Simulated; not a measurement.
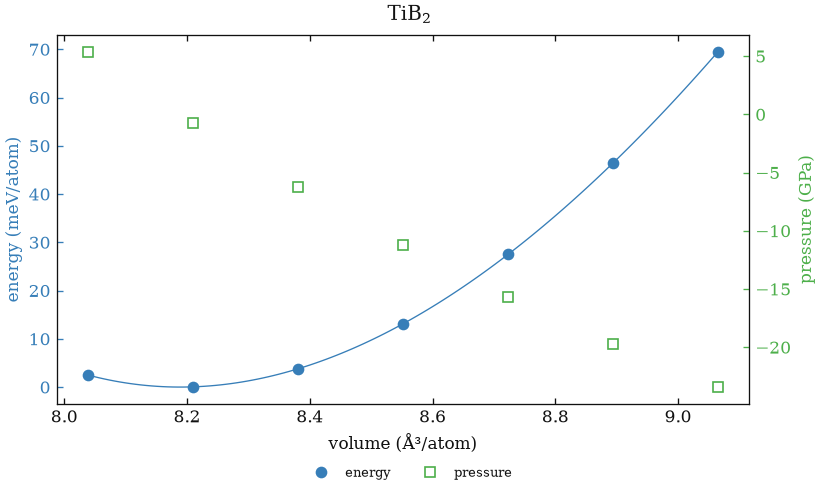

The figure shows the energy and pressure against volume for TiB₂, space group P6/mmm (No. 191).

The given structure:
```yaml
crystal:
  lattice:
    - [3.02920, 0.00000, 0.00000]
    - [-1.51460, 2.62336, 0.00000]
    - [0.00000, 0.00000, 3.22840]
  atoms:
    - { symbol: Ti, position: [0.00000, 0.00000, 0.00000] }
    - { symbol: B, position: [0.66667, 0.33333, 0.50000] }
    - { symbol: B, position: [0.33333, 0.66667, 0.50000] }
```

Method: plane-wave DFT, no spin polarisation; energies at scaled volumes of the given cell, shape and fractions fixed, counted from the fit's minimum, third-order Birch-Murnaghan fit. Level: LDA.

| setting | value |
| --- | --- |
| k mesh | 10×10×8 |
| occupations | Fermi–Dirac |
| smearing width | 0.05 eV |
| potentials | built-in PAW |
| wave cutoff | 420 eV |
| density cutoff | 1680 eV |

**Give the fitted equation-of-state parameters.**

A third-order Birch–Murnaghan fit gives V0 = 8.19 Å³/atom, B0 = 280 GPa and B′ = 3.9.

**How does the pressure vary with volume?**

It falls from 5.38 GPa at volume 8.0386 Å³/atom to −23.42 GPa at 9.0648 Å³/atom, and changes sign near 8.19 Å³/atom.

Caveats: the atomic fractions, and in a volume scan the shape, are frozen while scaling, which makes layered, chain and framework solids too stiff.

The computed values:

| volume (Å³/atom) | energy (meV/atom) | pressure (GPa) |
| --- | --- | --- |
| 8.0386 | 2.49 | 5.38 |
| 8.2096 | 0.04 | −0.71 |
| 8.3807 | 3.79 | −6.21 |
| 8.5517 | 13.12 | −11.18 |
| 8.7227 | 27.49 | −15.68 |
| 8.8938 | 46.43 | −19.74 |
| 9.0648 | 69.50 | −23.42 |

A run of the LDA equation of state behind this (3 atoms in its input) took 8.5 s of wall time on 2 threads of Intel Xeon at 2.7 GHz. The host was shared, and the program was a development build.
